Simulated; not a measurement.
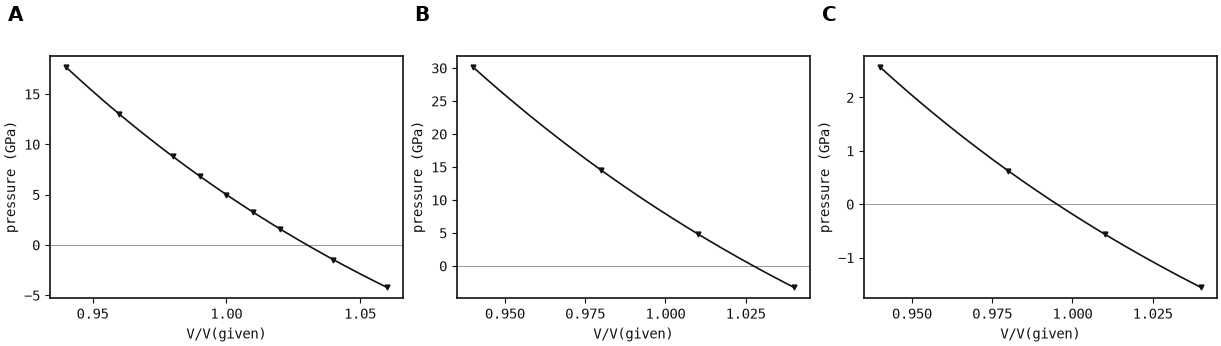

Each panel shows the pressure against V/V(given) for one of these solids: BaTiO₃, R3m (No. 160), 12.8 Å³/atom; CdTe, P3_121 (No. 152), 32.4 Å³/atom; IrO₂, P4_2/mnm (No. 136), 10.6 Å³/atom.

Method: periodic Kohn-Sham DFT of a crystal at fixed atoms, scaled to the stated factor times the given cell; pressure positive in compression, energy less spherical unpolarised free atoms. Level: PBE.

> Which panel belongs to which solid?

A is BaTiO₃ (pressure from −4.2 GPa to 17.7 GPa); B is IrO₂ (pressure from −3.2 GPa to 30.2 GPa); C is CdTe (pressure from −1.556 GPa to 2.572 GPa).

For BaTiO₃, limits of the calculation: field gradient without spin-orbit coupling on heavy atoms; no spin-orbit coupling on heavy atoms; the atomic fractions, and in a volume scan the shape, are frozen while scaling, which makes layered, chain and framework solids too stiff.

For CdTe, limits of the calculation: field gradient without spin-orbit coupling on heavy atoms; no gap: field gradients move with the k mesh; no spin-orbit coupling on heavy atoms; small gap, it may come from the mesh; the atomic fractions, and in a volume scan the shape, are frozen while scaling, which makes layered, chain and framework solids too stiff.

For IrO₂, limits of the calculation: field gradient without spin-orbit coupling on heavy atoms; no gap: field gradients move with the k mesh; no spin-orbit coupling on heavy atoms; the atomic fractions, and in a volume scan the shape, are frozen while scaling, which makes layered, chain and framework solids too stiff.

Cost: 17 timed runs behind this (inputs of 5 to 6 atoms) took 9.1 to 75 s of wall time each (median 22 s), on 2 threads of various Arm Neoverse and Intel Xeon processors. Launch command: `dft run input.yaml --threads 2 --pin off --max-ram 6144MiB --backend cpu --events-out ev --progress --plain --runs-dir out`. The hosts were shared, and the program was a development build.
